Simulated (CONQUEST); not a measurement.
## A series of single points on Au

System: Au (2 atoms in the cell).
Method: Kohn-Sham DFT of a periodic cell, PBE, PseudoDojo NC PBE, no spin polarisation (CONQUEST 1.3).

The 7 runs differ only in the geometry, by an even scaling of the cell at fixed fractional positions. The structure derives from a Materials Project entry.

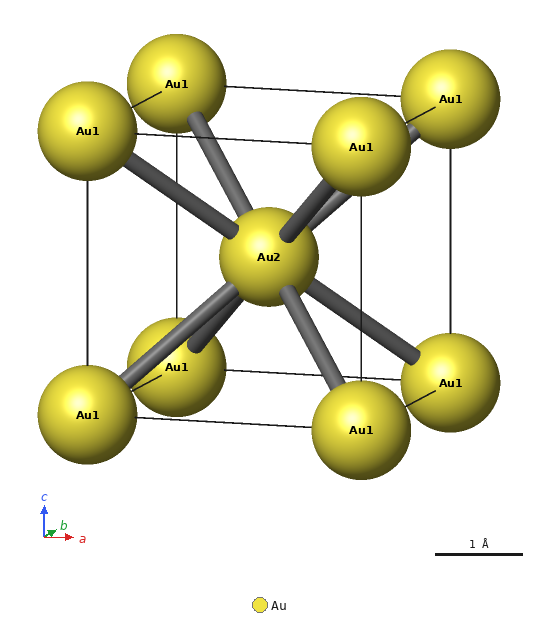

Figure 1. The structure of run 4 (ball-and-stick view of the cell of the calculation, seen slightly off an axis; atoms are numbered from 1 in the order of the input).

### Input of run 4
```
IO.Title Au
IO.Coordinates coords.dat
IO.FractionalAtomicCoords T
IO.Iprint 2
IO.Iprint_init 1
General.NumberOfSpecies 1
General.PseudopotentialType hamann
AtomMove.TypeOfRun static
AtomMove.FullStress T
Grid.PointsAlongX 32
Grid.PointsAlongY 32
Grid.PointsAlongZ 32
DM.SolutionMethod diagon
Diag.MPMesh T
Diag.GammaCentred T
Diag.MPMeshX 8
Diag.MPMeshY 8
Diag.MPMeshZ 8
Diag.kT 0.00183747
minE.SCTolerance 1e-6
SC.MaxIters 100
IO.AtomChargeOutput T
%block ChemicalSpeciesLabel
1 196.970 Au
%endblock
```

Command:
```bash
Conquest
```

Lattice vectors (Å) and fractional positions of run 4:
```
   3.314538    0.000000    0.000000
   0.000000    3.314538    0.000000
   0.000000    0.000000    3.314538
Au  0.000000  0.000000  0.000000
Au  0.500000  0.500000  0.500000
```

Run 5 has the same physical settings and fractional positions; its lattice vectors (Å) are:
```
   3.336489    0.000000    0.000000
   0.000000    3.336489    0.000000
   0.000000    0.000000    3.336489
```

### Results, with one run withheld

| run | volume per atom (Å³) | free energy per atom, from the lowest run given (meV) | pressure (GPa) |
| --- | --- | --- | --- |
| 1 | 17.115 | 28.28 | 9.42 |
| 2 | 17.479 | 11.14 | 5.74 |
| 3 | 17.843 | 2.22 | 2.38 |
| 4 | 18.207 | 0.00 | −0.28 |
| 5 | 18.571 | ? | ? |
| 6 | 18.935 | 11.87 | −4.55 |
| 7 | 19.299 | 24.40 | −6.53 |

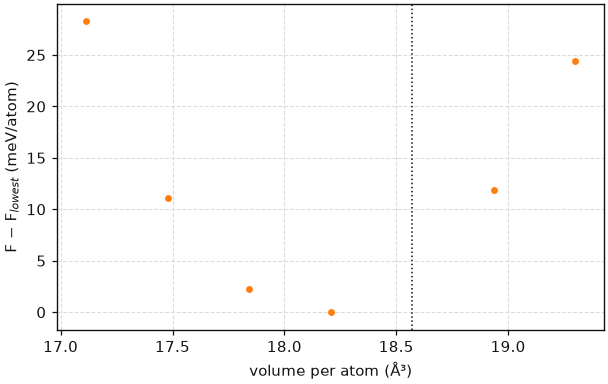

Figure 2. Free energy per atom of the runs given; the dotted line marks run 5.

What should run 5 give?

A cubic polynomial in V^(−2/3) (the Birch–Murnaghan form), fitted to the 6 runs given, misses them by at most 0.07 meV per atom. With x = V^(−2/3) − 0.14496 Å⁻², it reads F = −0.059861 + 305.27 x + 7.919e+05 x² + 9.3163e+06 x³ (meV per atom). At run 5 it gives 3.52 meV per atom, and the run itself gives 3.53. The slope of the fit gives a pressure −dF/dV of −2.69 GPa there, and the run prints −2.73 GPa. The fit has its minimum at 18.155 Å³ per atom, where V d²F/dV² gives 129 GPa: the bulk modulus at this level, since symmetry fixes the shape and the positions.

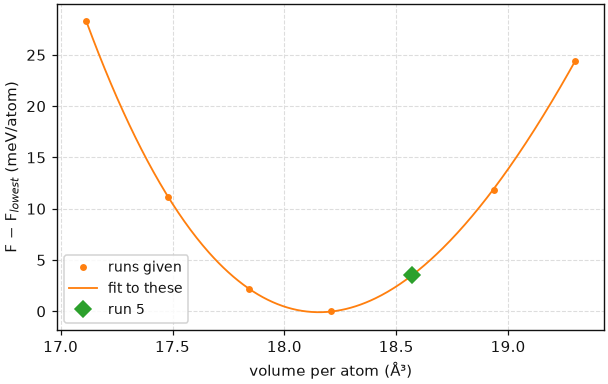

Figure 3. The fit and the withheld run.

### Some lines of the output (run 5)
```
[...]
          DFT Total Energy                 :      -296.347500111293698 Ha
          Free Energy (E-TS)               :      -296.376474227460221 Ha
          DFT Total Energy                 :      -296.375778338281123 Ha
          Free Energy (E-TS)               :      -296.376211676647301 Ha
          DFT Total Energy                 :      -296.375913691741175 Ha
          Free Energy (E-TS)               :      -296.376168540365370 Ha
          DFT Total Energy                 :      -296.375918761237131 Ha
          Free Energy (E-TS)               :      -296.376168571821552 Ha
          DFT Total Energy                 :      -296.375918911925396 Ha
          Free Energy (E-TS)               :      -296.376168501636528 Ha
          DFT Total Energy                 :      -296.375918798553244 Ha
      | Free Energy as E-TS      =      -296.376168501636528 Ha
      |* DFT total energy        =      -296.375918798553244 Ha
    force: Average pressure:     -2.72654375 GPa
```

Notes: Spin–orbit coupling is left out, which matters for Au. With a small basis of atomic orbitals these values can differ much from converged plane-wave results.

Cost: 7 timed runs behind this (PBE equation of state) took 2.6 to 3.3 min of wall time each (median 2.9 min), on one thread of Intel Xeon at 2.5 GHz (Skylake/Cascade Lake). The hosts were shared with other jobs.
